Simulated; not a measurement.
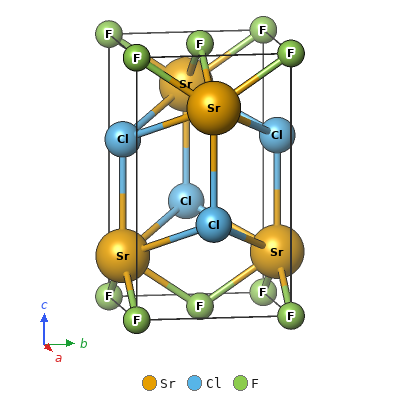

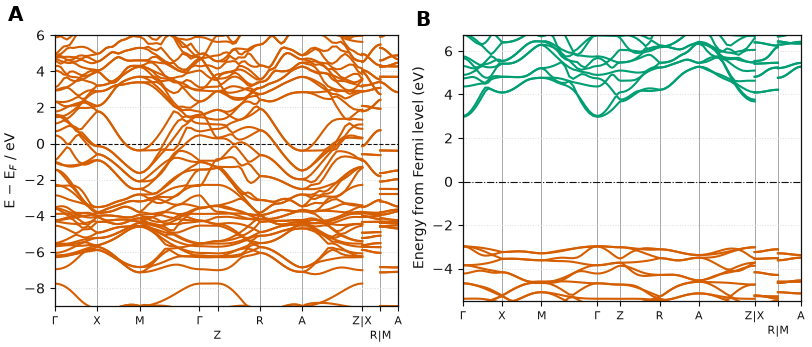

The first picture shows a structure, the second two computed band structures of different materials (energies from the Fermi level, put mid-gap where there is a gap). The structure was calculated with DFT PBE, scalar-relativistic, plane waves, PAW, no spin polarisation.

> Which plot belongs to the structure shown?

B. The structure is SrClF, space group P4/nmm, 6 atoms in the cell, and the calculation gives a gap of 5.9 eV. The other plot: A is YSi₂Pt₂, space group P4/nmm, 10 atoms in the cell (PBE, metal).

Run times: of two timed runs behind this (PBE single point), the shorter took 48 s of wall time and the longer 2.5 min, on 1 to 2 threads of Intel Xeon 6975P-C (Granite Rapids) or Intel Xeon Platinum 8259CL (Skylake/Cascade Lake). Shared hosts; development build.
